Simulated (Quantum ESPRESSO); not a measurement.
## Run report: PdRh, single-point calculation

System: PdRh (2 atoms in the cell).
Method: Kohn-Sham DFT of a periodic cell, PBEsol, GBRV 1.5 PBEsol, no spin polarisation (Quantum ESPRESSO 7.5).

The structure derives from a Materials Project entry. The volume is scaled by 0.94.

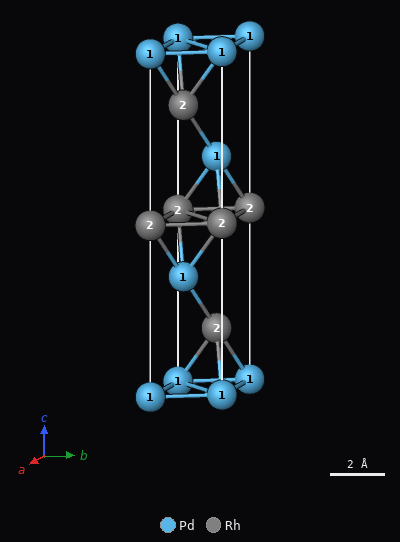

*The structure (ball-and-stick view of the cell 3 times as large as that of the calculation, set on its symmetry axes, seen slightly off an axis; atoms are numbered from 1 in the order of the input). An atom can appear more than once, as a periodic image.*

Input file:
```
&CONTROL
  calculation = 'scf'
  prefix = 'pwscf'
  outdir = './tmp'
  pseudo_dir = './pseudo'
  tprnfor = .true.
  tstress = .true.
  disk_io = 'nowf'
/
&SYSTEM
  ibrav = 0
  nat = 2
  ntyp = 2
  ecutwfc = 45
  ecutrho = 360
  nbnd = 23
  occupations = 'smearing'
  smearing = 'fd'
  degauss = 0.00367493
/
&ELECTRONS
  conv_thr = 4d-10
  electron_maxstep = 120
  mixing_beta = 0.5
/
ATOMIC_SPECIES
Pd   106.4200 pd_pbesol_v1.4.uspp.F.UPF
Rh   102.9055 rh_pbesol_v1.4.uspp.F.UPF
CELL_PARAMETERS angstrom
   1.3510598284    0.7800347556    4.4034805867
  -1.3510598284    0.7800347556    4.4034805867
   0.0000000000   -1.5600695113    4.4034805867
ATOMIC_POSITIONS crystal
Pd     0.0000000000    0.0000000000    0.0000000000
Rh     0.5000000000    0.5000000000    0.5000000000
K_POINTS automatic
11 11 11 0 0 0
```

Hardware: 2 threads of Arm Neoverse V1, 24 GiB of memory available, shared host.

Launch command:
```bash
OMP_NUM_THREADS=1 mpirun -n 2 pw.x -nk 2 -in pw.in > pw.out
```

The program's output:
```
This program is part of the open-source Quantum ESPRESSO suite
     for quantum simulation of materials; please cite
         "P. Giannozzi et al., J. Phys.:Condens. Matter 21 395502 (2009);
         "P. Giannozzi et al., J. Phys.:Condens. Matter 29 465901 (2017);
         "P. Giannozzi et al., J. Chem. Phys. 152 154105 (2020);
          URL
     in publications or presentations arising from this work. More details at

     Message from routine setup:
     using ibrav=0 with symmetry is DISCOURAGED, use correct ibrav instead

     K-points division:     npool     =       2
     Subspace diagonalization in iterative solution of the eigenvalue problem:
     a serial algorithm will be used

     G-vector sticks info
     --------------------
     sticks:   dense  smooth     PW     G-vecs:    dense   smooth      PW
     Sum        1241     615    227                21789     7667    1665

     Using Slab Decomposition

     bravais-lattice index     =            0
     lattice parameter (alat)  =       8.8282  a.u.
     unit-cell volume          =     187.9025 (a.u.)^3
     number of atoms/cell      =            2
     number of atomic types    =            2
     number of electrons       =        31.00
     number of Kohn-Sham states=           23
     kinetic-energy cutoff     =      45.0000  Ry
     charge density cutoff     =     360.0000  Ry
     scf convergence threshold =      4.0E-10
     mixing beta               =       0.5000
     number of iterations used =            8  plain     mixing
     Exchange-correlation= SLA  PW   PSX  PSC
                           (   1   4  10   8   0   0   0)

     celldm(1)=   8.828168  celldm(2)=   0.000000  celldm(3)=   0.000000
     celldm(4)=   0.000000  celldm(5)=   0.000000  celldm(6)=   0.000000

     crystal axes: (cart. coord. in units of alat)
               a(1) = (   0.289203   0.166971   0.942593 )
               a(2) = (  -0.289203   0.166971   0.942593 )
               a(3) = (   0.000000  -0.333943   0.942593 )

     reciprocal axes: (cart. coord. in units 2 pi/alat)
               b(1) = (  1.728889  0.998175  0.353634 )
               b(2) = ( -1.728889  0.998175  0.353634 )
               b(3) = (  0.000000 -1.996349  0.353634 )

     PseudoPot. # 1 for Pd read from file:
     pd_pbesol_v1.4.uspp.F.UPF
     Pseudo is Ultrasoft + core correction, Zval = 16.0
     Generated by new atomic code, or converted to UPF format
     Using radial grid of  887 points,  6 beta functions with:
                l(1) =   0
                l(2) =   0
                l(3) =   1
                l(4) =   1
                l(5) =   2
                l(6) =   2
     Q(r) pseudized with  8 coefficients,  rinner =    1.130   1.130   1.130
                                                       1.130   1.130

     PseudoPot. # 2 for Rh read from file:
     rh_pbesol_v1.4.uspp.F.UPF
     Pseudo is Ultrasoft + core correction, Zval = 15.0
     Generated by new atomic code, or converted to UPF format
     Using radial grid of  969 points,  7 beta functions with:
                l(1) =   0
                l(2) =   0
                l(3) =   1
                l(4) =   1
                l(5) =   2
                l(6) =   2
                l(7) =   2
     Q(r) pseudized with  8 coefficients,  rinner =    1.200   1.200   1.200
                                                       1.200   1.200

     atomic species   valence    mass     pseudopotential
     Pd               16.00   106.42000     Pd( 1.00)
     Rh               15.00   102.90550     Rh( 1.00)

     12 Sym. Ops., with inversion, found

   Cartesian axes

     site n.     atom                  positions (alat units)
         1        Pd     tau(   1) = (   0.0000000   0.0000000   0.0000000  )
         2        Rh     tau(   2) = (   0.0000000  -0.0000000   1.4138900  )

     number of k points=   146  Fermi-Dirac smearing, width (Ry)=  0.0037

     Number of k-points >= 100: set verbosity='high' to print them.

     Dense  grid:    21789 G-vectors     FFT dimensions: (  54,  54,  54)

     Smooth grid:     7667 G-vectors     FFT dimensions: (  40,  40,  40)

     Initial potential from superposition of free atoms

     starting charge      29.9999, renormalised to      31.0000

     negative rho (up, down):  1.286E-01 0.000E+00
     Starting wfcs are   24 randomized atomic wfcs

     Self-consistent Calculation

     iteration #  1     ecut=    45.00 Ry     beta= 0.50
     Davidson diagonalization with overlap
     ethr =  1.00E-02,  avg # of iterations =  5.0

     negative rho (up, down):  1.263E-01 0.000E+00

     total energy              =    -367.27748867 Ry
     estimated scf accuracy    <       4.84803460 Ry

     iteration #  2     ecut=    45.00 Ry     beta= 0.50
     Davidson diagonalization with overlap
     ethr =  1.00E-02,  avg # of iterations =  2.2

     negative rho (up, down):  1.313E-01 0.000E+00

     total energy              =    -368.16553550 Ry
     estimated scf accuracy    <      16.40740758 Ry

     iteration #  3     ecut=    45.00 Ry     beta= 0.50
     Davidson diagonalization with overlap
     ethr =  1.00E-02,  avg # of iterations =  2.0

     negative rho (up, down):  1.311E-01 0.000E+00

     total energy              =    -369.73329947 Ry
     estimated scf accuracy    <       0.51526026 Ry

     iteration #  4     ecut=    45.00 Ry     beta= 0.50
     Davidson diagonalization with overlap
     ethr =  1.66E-03,  avg # of iterations =  1.2

     negative rho (up, down):  1.312E-01 0.000E+00

     total energy              =    -369.78655551 Ry
     estimated scf accuracy    <       0.01157617 Ry

     iteration #  5     ecut=    45.00 Ry     beta= 0.50
     Davidson diagonalization with overlap
     ethr =  3.73E-05,  avg # of iterations =  4.3

     negative rho (up, down):  1.314E-01 0.000E+00

     total energy              =    -369.78592989 Ry
     estimated scf accuracy    <       0.00636967 Ry

     iteration #  6     ecut=    45.00 Ry     beta= 0.50
     Davidson diagonalization with overlap
     ethr =  2.05E-05,  avg # of iterations =  2.0

     negative rho (up, down):  1.314E-01 0.000E+00

     total energy              =    -369.78640494 Ry
     estimated scf accuracy    <       0.02888536 Ry

     iteration #  7     ecut=    45.00 Ry     beta= 0.50
     Davidson diagonalization with overlap
     ethr =  2.05E-05,  avg # of iterations =  1.0

     negative rho (up, down):  1.314E-01 0.000E+00

     total energy              =    -369.78824667 Ry
     estimated scf accuracy    <       0.00021185 Ry

     iteration #  8     ecut=    45.00 Ry     beta= 0.50
     Davidson diagonalization with overlap
     ethr =  6.83E-07,  avg # of iterations =  1.2

     negative rho (up, down):  1.314E-01 0.000E+00

     total energy              =    -369.78824892 Ry
     estimated scf accuracy    <       0.00003467 Ry

     iteration #  9     ecut=    45.00 Ry     beta= 0.50
     Davidson diagonalization with overlap
     ethr =  1.12E-07,  avg # of iterations =  1.0

     negative rho (up, down):  1.314E-01 0.000E+00

     total energy              =    -369.78825174 Ry
     estimated scf accuracy    <       0.00000005 Ry

     iteration # 10     ecut=    45.00 Ry     beta= 0.50
     Davidson diagonalization with overlap
     ethr =  1.74E-10,  avg # of iterations =  3.7

     negative rho (up, down):  1.314E-01 0.000E+00

     total energy              =    -369.78825176 Ry
     estimated scf accuracy    <       0.00000008 Ry

     iteration # 11     ecut=    45.00 Ry     beta= 0.50
     Davidson diagonalization with overlap
     ethr =  1.74E-10,  avg # of iterations =  1.0

     negative rho (up, down):  1.314E-01 0.000E+00

     total energy              =    -369.78825177 Ry
     estimated scf accuracy    <          2.1E-09 Ry

     iteration # 12     ecut=    45.00 Ry     beta= 0.50
     Davidson diagonalization with overlap
     ethr =  6.88E-12,  avg # of iterations =  1.0

     negative rho (up, down):  1.314E-01 0.000E+00

     total energy              =    -369.78825177 Ry
     estimated scf accuracy    <          9.5E-10 Ry

     iteration # 13     ecut=    45.00 Ry     beta= 0.50
     Davidson diagonalization with overlap
     ethr =  3.06E-12,  avg # of iterations =  1.0

     negative rho (up, down):  1.314E-01 0.000E+00

     End of self-consistent calculation

     Number of k-points >= 100: set verbosity='high' to print the bands.

     the Fermi energy is    20.5831 ev

!    total energy              =    -369.78825177 Ry
     estimated scf accuracy    <          2.2E-11 Ry
     smearing contrib. (-TS)   =      -0.00227369 Ry
     internal energy E=F+TS    =    -369.78597808 Ry

     The total energy is F=E-TS. E is the sum of the following terms:
     one-electron contribution =     -62.54349542 Ry
     hartree contribution      =      59.11055069 Ry
     xc contribution           =     -60.95128840 Ry
     ewald contribution        =    -305.40174495 Ry

     convergence has been achieved in  13 iterations

     negative rho (up, down):  1.314E-01 0.000E+00

     Forces acting on atoms (cartesian axes, Ry/au):

     atom    1 type  1   force =     0.00000000   -0.00000000   -0.00000000
     atom    2 type  2   force =    -0.00000000    0.00000000    0.00000000

     Total force =     0.000000     Total SCF correction =     0.000000

     Computing stress (Cartesian axis) and pressure

     negative rho (up, down):  1.314E-01 0.000E+00
          total   stress  (Ry/bohr**3)                   (kbar)     P=       25.25
   0.00014844   0.00000000  -0.00000000           21.84        0.00       -0.00
   0.00000000   0.00014844   0.00000000            0.00       21.84        0.00
   0.00000000   0.00000000   0.00021801            0.00        0.00       32.07

=------------------------------------------------------------------------------=
   JOB DONE.
=------------------------------------------------------------------------------=
```

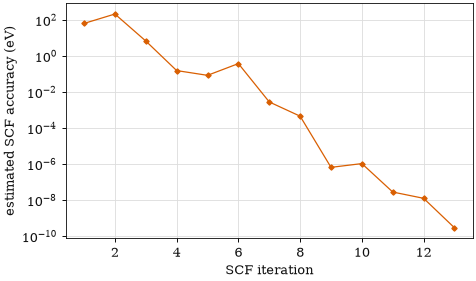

*Convergence of the self-consistent field: estimated SCF accuracy against the iteration.*

The field takes 13 iterations in all.

Results in brief:

| quantity | value |
| --- | --- |
| outcome | converged |
| space group (tolerance 0.01 Å) | R-3m (166) |
| electrons treated | 31 |
| free energy | −5031.2255 eV |
| Fermi energy | 20.583 eV |
| gap on the k-point mesh | none (metallic) |
| pressure | 2.52 GPa |
| largest force (length of the vector) | under 0.001 eV/Å |
| wall time | 78 s (CPU time 2.6 min) |
| peak memory | 0.32 GiB |

Notes:

Notes on the run: negative rho.
